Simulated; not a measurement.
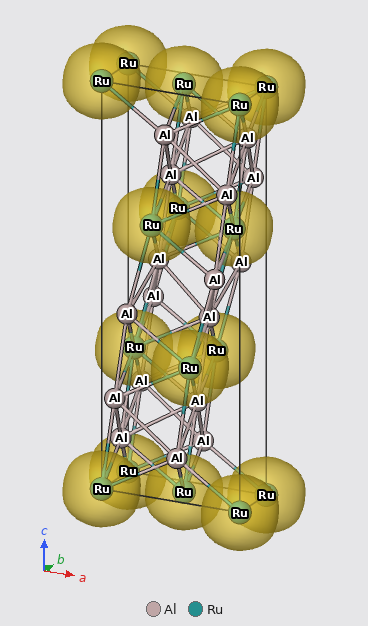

The picture shows: Al2Ru. Isosurface of the valence pseudo-density at 0.4 e/Å³ (yellow), seen slightly off an axis. Sticks mark near contacts.

Space group C2/m; a point of a scan over the structure, not its minimum; a structure from a database of computed crystals, not necessarily the ambient phase; not relaxed (largest force 1.6 eV/Å); computed without spin polarisation; PAW files of the earlier set (soft_1).

Theory: DFT PBEsol, scalar-relativistic, plane waves, PAW.

Core electrons are frozen (PAW), and the valence fields are smoothed inside the atomic spheres.

### What does this surface tell about the bonding?

At this value the density breaks into separate islands; it holds about 65 % of the electrons treated as valence (semicore included). It bridges none of the near contacts. It is pinched off along the sampled Al–Al (2.39 Å), Al–Ru (2.58 Å), Al–Al (2.68 Å) and Al–Ru (2.87 Å) contacts. On the grid the lowest density along these lines, outside the cores, is 0.28 e/Å³ (Al–Al, 2.39 Å), 0.28 e/Å³ (Al–Ru, 2.58 Å), 0.23 e/Å³ (Al–Al, 2.68 Å) and 0.27 e/Å³ (Al–Ru, 2.87 Å).

### Does the calculation make it a metal, or give it a gap?

It has no gap at the Fermi level at this level of theory.

Timing: the PBEsol single point behind this (9 atoms in its input) took 10 s of wall time on 4 threads of Arm Neoverse V2, with a peak memory of 0.73 GiB. The command was `dft run input.yaml --threads 4 --pin off --max-ram 8192MiB --backend cpu --events-out ev --progress --plain --runs-dir out`. The host was shared, and the program was a development build.
